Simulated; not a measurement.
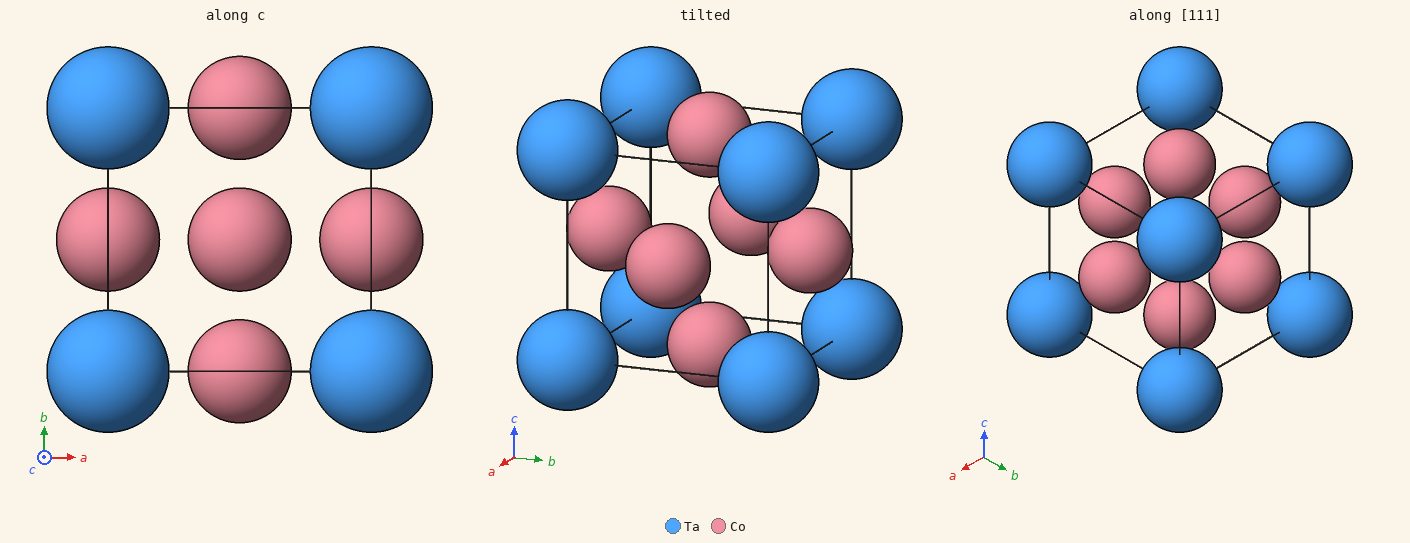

Spheres-only representation of a periodic structure, projected along the c axis, slightly off an axis and along [111]. The conventional unit cell is outlined; an atom on or near a face, edge or corner is repeated at each equivalent position.

Find the formula by counting the atoms in the cell.

TaCo3. The cell holds 1 Ta, 3 Co, counting shared atoms by their share.

Which of the Bravais lattices applies?

Primitive cubic.

Which of the 230 space groups is it?

Pm-3m (No. 221), with Ta on 1a and Co on 3c.

To which structure type does it belong?

Cu₃Au (L1₂) type.

The cell started as a structure as deposited in the Crystallography Open Database. Earlier steps of the study, as a rule a relaxation of our own, may have changed the cell and positions, so they can lie some per cent off the listed ones. It went into a calculation with the program.

At this level of theory the run's own cell isn't at rest (stretched, at -21 GPa), so its distances can differ from those at equilibrium, the more so the softer the solid.

Time and hardware: the run behind this (4 atoms in its input) took 10 s of wall time on 2 threads of Arm Neoverse V2, with a peak memory of 0.39 GiB. The command was `dft run input.yaml --threads 2 --pin off --max-ram 6144MiB --backend cpu --events-out ev --progress --plain --runs-dir out`. The host was shared, and the program was a development build.
